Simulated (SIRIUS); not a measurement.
System: CoTe, space group P6_3/mmc (No. 194).

Starting cell:
```yaml
crystal:
  lattice:
    - [3.88600, 0.00000, 0.00000]
    - [-1.94300, 3.36537, 0.00000]
    - [0.00000, 0.00000, 5.36000]
  atoms:
    - { symbol: Te, position: [0.66667, 0.33333, 0.75000] }
    - { symbol: Te, position: [0.33333, 0.66667, 0.25000] }
    - { symbol: Co, position: [0.00000, 0.00000, 0.50000] }
    - { symbol: Co, position: [0.00000, 0.00000, 0.00000] }
```

How it was computed, with SIRIUS 7.12.0: all-electron LAPW DFT, collinear spins; energies at scaled volumes of the given cell, shape and fractions fixed, counted from the fit's minimum, third-order Birch-Murnaghan fit. Level: PBE, collinear spin.

k mesh 8×8×5; occupations Fermi–Dirac; smearing width 0.05 eV; potentials all electron FP LAPW; program settings basis apw+lo standard, gk cutoff 3.81 1/bohr, pw cutoff 20 1/bohr.

What does the calculation give for the energy against volume? The volume takes the values 16.47, 16.82, 17.17, 17.52, 17.87, 18.23, 18.58 Å³/atom.

A third-order Birch–Murnaghan fit gives V0 = 17.55 Å³/atom, B0 = 114 GPa and B′ = 5.5. The energy is 26.79 meV/atom at volume 16.47 Å³/atom and 19.06 meV/atom at 18.58 Å³/atom; the lowest computed point is at volume 17.52 Å³/atom (0.04 meV/atom), and no other minimum shows.

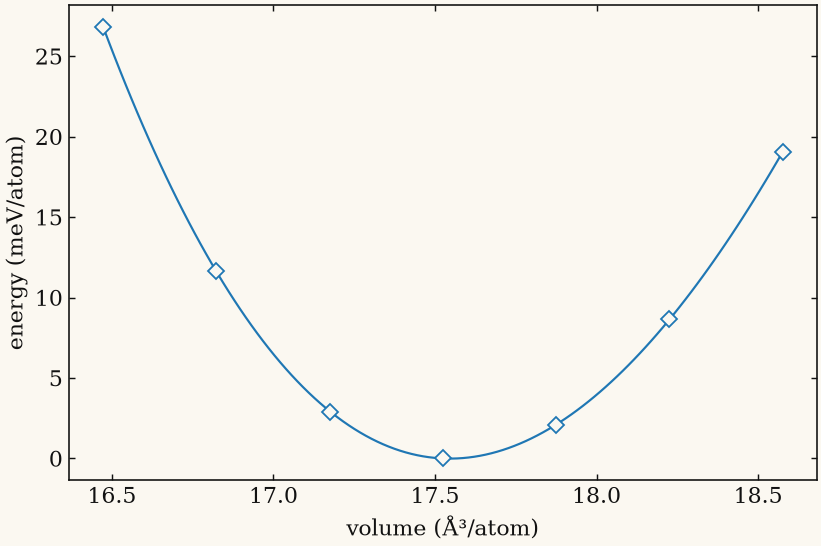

Keep in mind: shape and atomic fractions are frozen while scaling, which makes layered, chain and framework solids too stiff.

Run time: the PBE equation of state behind this (4 atoms in its input) took 34 min on one thread of Intel Xeon 6975P-C (Granite Rapids). The host was shared with other jobs, which can slow a run.
